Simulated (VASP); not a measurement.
# Zr8NO15: efg calculation (part 3 of 4)

Continued. System: Zr8NO15 (defect cell, 24 atoms in the cell). Method: Kohn-Sham DFT of a periodic cell, PBE, VASP PAW PBE potentials, recommended, spin-polarised (VASP 6.6.1); cutoff 520 eV, 3×3×3 k-mesh, fermi-dirac of 0.01 eV, collinear spins. The structure derives from an entry of the Crystallography Open Database. It belongs to a series of runs on one base structure; here: N on a O site, charge +0, host positions.

Geometry of the input (Å; fractional positions):
```
0.0000  5.0700  5.0700
5.0700  0.0000  5.0700
5.0700  5.0700  0.0000
Zr 0.0000  0.0000  0.0000
Zr -0.0000  0.0000  0.5000
Zr -0.0000  0.5000  0.0000
Zr -0.0000  0.5000  0.5000
Zr 0.5000  -0.0000  0.0000
Zr 0.5000  0.0000  0.5000
Zr 0.5000  0.5000  0.0000
Zr 0.5000  0.5000  0.5000
N  0.1250  0.1250  0.1250
O  0.1250  0.1250  0.6250
O  0.1250  0.6250  0.1250
O  0.1250  0.6250  0.6250
O  0.6250  0.1250  0.1250
O  0.6250  0.1250  0.6250
O  0.6250  0.6250  0.1250
O  0.6250  0.6250  0.6250
O  0.3750  0.3750  0.3750
O  0.3750  0.3750  0.8750
O  0.3750  0.8750  0.3750
O  0.3750  0.8750  0.8750
O  0.8750  0.3750  0.3750
O  0.8750  0.3750  0.8750
O  0.8750  0.8750  0.3750
O  0.8750  0.8750  0.8750
```

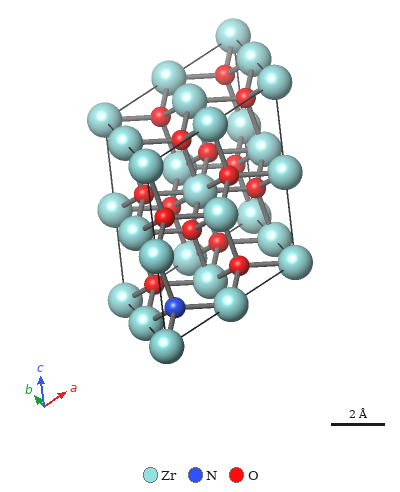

Fig. 1: The structure as given in the input (ball-and-stick view of the cell of the calculation, seen slightly off an axis).

## Parts of OUTCAR, continued
```
     64       3.6313      1.00000
     65       3.7241      1.00000
     66       3.7636      1.00000
     67       3.8734      1.00000
     68       3.9158      1.00000
     69       4.0164      1.00000
     70       4.3161      1.00000
     71       4.3512      1.00000
     72       4.3563      1.00000
     73       4.4782      1.00000
     74       4.5765      1.00000
     75       4.6912      1.00000
     76       5.1082      1.00000
     77       5.1366      1.00000
     78       5.2509      1.00000
     79       5.4156      1.00000
     80       5.5431      1.00000
     81       5.5860      1.00000
     82       5.8324      1.00000
     83       5.8436      1.00000
     84       6.1716      1.00000
     85       6.2261      1.00000
     86       6.2752      1.00000
     87       6.3615      1.00000
     88       6.4387      1.00000
     89       6.4933      1.00000
     90       6.4952      1.00000
     91       6.5346      1.00000
     92       6.5886      1.00000
     93       6.7638      1.00000
     94       7.0448      1.00000
     95       7.1418      1.00000
     96       7.3017      1.00000
     97      11.2542      0.00000
     98      11.3928      0.00000
     99      11.4595      0.00000
    100      11.4634      0.00000
    101      11.4968      0.00000
    102      11.4986      0.00000
    103      11.6563      0.00000
    104      11.6662      0.00000
    105      11.7477      0.00000
    106      11.8287      0.00000
    107      11.8933      0.00000
 Fermi energy:         7.6132871411

 spin component 2

 k-point     1 :       0.0000    0.0000    0.0000
  band No.  band energies     occupation
      1     -40.6952      1.00000
      2     -40.6597      1.00000
      3     -40.6597      1.00000
      4     -40.6597      1.00000
      5     -40.4400      1.00000
      6     -40.4091      1.00000
      7     -40.4091      1.00000
      8     -40.4091      1.00000
      9     -19.3053      1.00000
     10     -19.2279      1.00000
     11     -19.2279      1.00000
     12     -19.1724      1.00000
     13     -19.1724      1.00000
     14     -19.1724      1.00000
     15     -18.9799      1.00000
     16     -18.6776      1.00000
     17     -18.6776      1.00000
     18     -18.6776      1.00000
     19     -18.6491      1.00000
     20     -18.6491      1.00000
     21     -18.6491      1.00000
     22     -18.5123      1.00000
     23     -18.5123      1.00000
     24     -18.5123      1.00000
     25     -18.4853      1.00000
     26     -18.4853      1.00000
     27     -18.4329      1.00000
     28     -18.4329      1.00000
     29     -18.4329      1.00000
     30     -18.3399      1.00000
     31     -18.3399      1.00000
     32     -18.3399      1.00000
     33     -10.8552      1.00000
     34      -9.9344      1.00000
     35      -9.9344      1.00000
     36      -9.9344      1.00000
     37      -9.8551      1.00000
     38      -9.5457      1.00000
     39      -9.5457      1.00000
     40      -9.2502      1.00000
     41      -8.7747      1.00000
     42      -8.7083      1.00000
     43      -8.7083      1.00000
     44      -8.6313      1.00000
     45      -8.6313      1.00000
     46      -8.6313      1.00000
     47      -8.3631      1.00000
     48      -3.9586      1.00000
     49       1.3984      1.00000
     50       1.3984      1.00000
     51       1.3984      1.00000
     52       2.0930      1.00000
     53       2.0930      1.00000
     54       2.0930      1.00000
     55       3.0864      1.00000
     56       3.0864      1.00000
     57       3.0864      1.00000
     58       3.0891      1.00000
     59       3.0891      1.00000
     60       3.2040      1.00000
     61       3.2040      1.00000
     62       3.2040      1.00000
     63       4.1878      1.00000
     64       4.1878      1.00000
     65       4.1878      1.00000
     66       4.2730      1.00000
     67       4.2730      1.00000
     68       4.2730      1.00000
     69       4.8149      1.00000
     70       4.8149      1.00000
     71       4.8149      1.00000
     72       4.8316      1.00000
     73       5.0157      1.00000
     74       5.0219      1.00000
     75       5.0219      1.00000
     76       5.0219      1.00000
     77       5.6985      1.00000
     78       5.6985      1.00000
     79       5.6985      1.00000
     80       5.7074      1.00000
     81       5.7074      1.00000
     82       5.7280      1.00000
     83       5.7280      1.00000
     84       5.7280      1.00000
     85       5.8296      1.00000
     86       5.8296      1.00000
     87       5.8296      1.00000
     88       6.3148      1.00000
     89       6.3148      1.00000
     90       6.3148      1.00000
     91       7.0253      1.00000
     92       7.0253      1.00000
     93       7.0253      1.00000
     94       7.8741      0.00000
     95       7.8741      0.00000
     96       7.8741      0.00000
     97      10.7693      0.00000
     98      10.7693      0.00000
     99      11.2314      0.00000
    100      11.2314      0.00000
    101      11.2314      0.00000
    102      11.4316      0.00000
    103      11.4316      0.00000
    104      11.4316      0.00000
    105      11.4487      0.00000
    106      11.4487      0.00000
    107      11.4925      0.00000

 k-point     2 :       0.3333    0.0000    0.0000
  band No.  band energies     occupation
      1     -40.6885      1.00000
      2     -40.6657      1.00000
      3     -40.6595      1.00000
      4     -40.6595      1.00000
      5     -40.4355      1.00000
      6     -40.4145      1.00000
      7     -40.4093      1.00000
      8     -40.4093      1.00000
      9     -19.2157      1.00000
     10     -19.1379      1.00000
     11     -19.1379      1.00000
     12     -19.0995      1.00000
     13     -19.0995      1.00000
     14     -19.0371      1.00000
     15     -18.8978      1.00000
     16     -18.7604      1.00000
     17     -18.7604      1.00000
     18     -18.7568      1.00000
     19     -18.6682      1.00000
     20     -18.6391      1.00000
     21     -18.6391      1.00000
     22     -18.6285      1.00000
     23     -18.5579      1.00000
     24     -18.5579      1.00000
     25     -18.5236      1.00000
     26     -18.5236      1.00000
     27     -18.4865      1.00000
     28     -18.4600      1.00000
     29     -18.4600      1.00000
     30     -18.4429      1.00000
     31     -18.3529      1.00000
     32     -18.3529      1.00000
     33     -10.4898      1.00000
     34      -9.9506      1.00000
     35      -9.6625      1.00000
     36      -9.6625      1.00000
     37      -9.6421      1.00000
     38      -9.4004      1.00000
     39      -9.4004      1.00000
     40      -9.2214      1.00000
     41      -8.9699      1.00000
     42      -8.9257      1.00000
     43      -8.9257      1.00000
     44      -8.8176      1.00000
     45      -8.8176      1.00000
     46      -8.7961      1.00000
     47      -8.6118      1.00000
     48      -4.0413      1.00000
     49       1.9433      1.00000
     50       1.9433      1.00000
     51       1.9527      1.00000
     52       2.3473      1.00000
     53       2.3473      1.00000
     54       2.7713      1.00000
     55       2.8192      1.00000
     56       2.8192      1.00000
     57       2.9098      1.00000
     58       2.9098      1.00000
     59       2.9379      1.00000
     60       3.3383      1.00000
     61       3.4038      1.00000
     62       3.4038      1.00000
     63       3.7757      1.00000
     64       3.7757      1.00000
     65       3.7931      1.00000
     66       3.8854      1.00000
     67       3.9108      1.00000
     68       3.9108      1.00000
     69       4.0729      1.00000
     70       4.0968      1.00000
     71       4.0968      1.00000
     72       4.4024      1.00000
     73       5.3358      1.00000
     74       5.5733      1.00000
     75       5.5733      1.00000
     76       5.6520      1.00000
     77       5.7332      1.00000
     78       5.7365      1.00000
     79       5.7365      1.00000
     80       5.7957      1.00000
     81       5.7957      1.00000
     82       5.8017      1.00000
     83       5.9783      1.00000
     84       5.9783      1.00000
     85       6.0645      1.00000
     86       6.0704      1.00000
     87       6.0704      1.00000
     88       6.1944      1.00000
     89       6.2364      1.00000
     90       6.2364      1.00000
     91       6.5775      1.00000
     92       6.5775      1.00000
     93       6.5967      1.00000
     94       7.4295      1.00000
     95       7.4908      1.00000
     96       7.4908      1.00000
     97      11.2336      0.00000
     98      11.2336      0.00000
     99      11.4628      0.00000
    100      11.4628      0.00000
    101      11.4701      0.00000
    102      11.5800      0.00000
    103      11.5800      0.00000
    104      11.6208      0.00000
    105      11.6208      0.00000
    106      11.6404      0.00000
    107      11.7273      0.00000

 k-point     3 :       0.3333    0.3333    0.0000
  band No.  band energies     occupation
      1     -40.6856      1.00000
      2     -40.6678      1.00000
      3     -40.6597      1.00000
      4     -40.6597      1.00000
      5     -40.4331      1.00000
      6     -40.4177      1.00000
      7     -40.4091      1.00000
      8     -40.4091      1.00000
      9     -19.1676      1.00000
     10     -19.0912      1.00000
     11     -19.0722      1.00000
     12     -19.0645      1.00000
     13     -19.0499      1.00000
     14     -19.0499      1.00000
     15     -18.8633      1.00000
     16     -18.8095      1.00000
     17     -18.7925      1.00000
     18     -18.7380      1.00000
     19     -18.7380      1.00000
     20     -18.6892      1.00000
     21     -18.6360      1.00000
     22     -18.6360      1.00000
     23     -18.6194      1.00000
     24     -18.5312      1.00000
     25     -18.5312      1.00000
     26     -18.5073      1.00000
     27     -18.4847      1.00000
     28     -18.4847      1.00000
     29     -18.4817      1.00000
     30     -18.4628      1.00000
     31     -18.3693      1.00000
     32     -18.3693      1.00000
     33     -10.3464      1.00000
     34      -9.6609      1.00000
     35      -9.6577      1.00000
     36      -9.6577      1.00000
     37      -9.6149      1.00000
     38      -9.3227      1.00000
     39      -9.3097      1.00000
     40      -9.2938      1.00000
     41      -9.1545      1.00000
     42      -8.9702      1.00000
     43      -8.9048      1.00000
     44      -8.8973      1.00000
     45      -8.8953      1.00000
     46      -8.8953      1.00000
     47      -8.7071      1.00000
     48      -4.0660      1.00000
     49       1.9883      1.00000
     50       1.9883      1.00000
     51       2.4222      1.00000
     52       2.4222      1.00000
     53       2.4463      1.00000
     54       2.6883      1.00000
     55       2.7144      1.00000
     56       2.7144      1.00000
     57       2.8093      1.00000
     58       3.2383      1.00000
     59       3.3280      1.00000
     60       3.3280      1.00000
     61       3.3492      1.00000
     62       3.3492      1.00000
     63       3.4681      1.00000
     64       3.4730      1.00000
     65       3.6491      1.00000
     66       3.6491      1.00000
     67       4.3235      1.00000
     68       4.3705      1.00000
     69       4.3982      1.00000
     70       4.3982      1.00000
     71       4.5603      1.00000
     72       4.6840      1.00000
     73       4.9910      1.00000
     74       5.0221      1.00000
     75       5.0289      1.00000
     76       5.1055      1.00000
     77       5.1055      1.00000
     78       5.2488      1.00000
     79       5.3129      1.00000
     80       5.3790      1.00000
     81       5.4193      1.00000
     82       5.4193      1.00000
     83       5.5289      1.00000
     84       5.8594      1.00000
     85       6.0456      1.00000
     86       6.0456      1.00000
     87       6.5134      1.00000
     88       6.5134      1.00000
     89       6.5386      1.00000
     90       6.6622      1.00000
     91       6.6622      1.00000
     92       7.0168      1.00000
     93       7.0168      1.00000
     94       7.4240      1.00000
     95       7.8014      0.00000
     96       7.8014      0.00000
     97      11.0769      0.00000
     98      11.2758      0.00000
     99      11.2870      0.00000
    100      11.2987      0.00000
    101      11.2987      0.00000
    102      11.5072      0.00000
    103      11.6225      0.00000
    104      11.6733      0.00000
    105      11.6733      0.00000
    106      11.7574      0.00000
    107      11.9762      0.00000

 k-point     4 :      -0.3333    0.3333    0.0000
  band No.  band energies     occupation
      1     -40.6808      1.00000
      2     -40.6723      1.00000
      3     -40.6599      1.00000
      4     -40.6595      1.00000
      5     -40.4296      1.00000
      6     -40.4215      1.00000
      7     -40.4093      1.00000
      8     -40.4090      1.00000
      9     -19.1104      1.00000
     10     -19.0318      1.00000
     11     -19.0214      1.00000
     12     -19.0119      1.00000
     13     -18.9822      1.00000
     14     -18.9454      1.00000
     15     -18.9345      1.00000
     16     -18.8605      1.00000
     17     -18.8511      1.00000
     18     -18.8060      1.00000
     19     -18.7549      1.00000
     20     -18.6936      1.00000
     21     -18.6680      1.00000
     22     -18.6475      1.00000
     23     -18.6345      1.00000
     24     -18.5775      1.00000
     25     -18.5405      1.00000
     26     -18.5284      1.00000
     27     -18.4901      1.00000
     28     -18.4811      1.00000
     29     -18.4690      1.00000
     30     -18.4669      1.00000
     31     -18.4086      1.00000
     32     -18.3669      1.00000
     33     -10.0273      1.00000
     34      -9.7993      1.00000
     35      -9.7421      1.00000
     36      -9.3758      1.00000
     37      -9.3224      1.00000
     38      -9.3150      1.00000
     39      -9.3054      1.00000
     40      -9.2474      1.00000
     41      -9.1733      1.00000
     42      -9.1301      1.00000
     43      -9.0196      1.00000
     44      -8.9928      1.00000
     45      -8.9814      1.00000
     46      -8.9750      1.00000
     47      -8.8776      1.00000
     48      -4.0925      1.00000
     49       2.3457      1.00000
     50       2.5151      1.00000
     51       2.6134      1.00000
     52       2.6508      1.00000
     53       2.6732      1.00000
     54       2.6820      1.00000
     55       2.7978      1.00000
     56       2.8215      1.00000
     57       2.8620      1.00000
     58       2.9095      1.00000
     59       2.9498      1.00000
     60       3.0546      1.00000
     61       3.1536      1.00000
     62       3.3158      1.00000
     63       3.3463      1.00000
     64       3.6644      1.00000
     65       3.7705      1.00000
     66       3.8118      1.00000
     67       3.9356      1.00000
     68       3.9584      1.00000
     69       4.1225      1.00000
     70       4.3452      1.00000
     71       4.4073      1.00000
     72       4.4252      1.00000
     73       4.5394      1.00000
     74       4.6688      1.00000
     75       4.7438      1.00000
     76       5.1340      1.00000
     77       5.2000      1.00000
     78       5.3605      1.00000
     79       5.4526      1.00000
     80       5.5995      1.00000
     81       5.6528      1.00000
     82       5.9032      1.00000
     83       5.9088      1.00000
     84       6.2302      1.00000
     85       6.2678      1.00000
     86       6.3258      1.00000
     87       6.4035      1.00000
     88       6.4822      1.00000
     89       6.5298      1.00000
     90       6.5330      1.00000
     91       6.5655      1.00000
     92       6.6409      1.00000
     93       6.8062      1.00000
     94       7.4091      1.00000
     95       7.5191      0.99992
     96       7.6580      0.01130
     97      11.2554      0.00000
     98      11.4028      0.00000
     99      11.4581      0.00000
    100      11.4617      0.00000
    101      11.5025      0.00000
    102      11.5026      0.00000
    103      11.6672      0.00000
    104      11.6777      0.00000
    105      11.7608      0.00000
    106      11.8611      0.00000
    107      11.9114      0.00000
 [bands above 107 left out]

------------------------ aborting loop because EDIFF is reached ----------------------------------------
```

Time and hardware: the VASP run behind this (24 atoms in its input) took 7.9 min on one MPI rank of Intel Xeon 6975P-C (Granite Rapids). The command was `mpirun -np 1 vasp_std > vasp.out`. The machine was shared with other jobs, which can slow a run.
